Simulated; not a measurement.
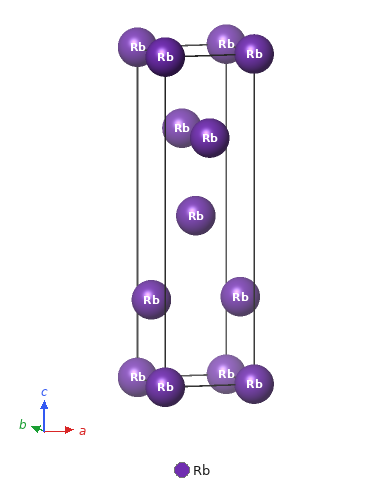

View slightly off an axis, drawn as a spheres-only model. Atoms at the boundary of the conventional unit cell (the box) are drawn once for each face, edge or corner they touch.

Cell parameters: a = 4.76 Å, b = 4.76 Å, c = 16.98 Å, α = 90.00°, β = 90.00°, γ = 90.00°.

Give the number of atoms in the outlined cell.

4 (rubidium), counting shared atoms by their share.

Which of the Bravais lattices applies?

Body-centred tetragonal.

Space group?

I4_1/amd (No. 141), with Rb on 4a.

The cell started as a structure listed in the Materials Project. Earlier steps of the study may have refined or changed the cell and positions. It went into a calculation with the program.

The PBEsol single point behind this (2 atoms in its input) needed 35 s of wall time on one thread (processor not recorded). The program was a development build.
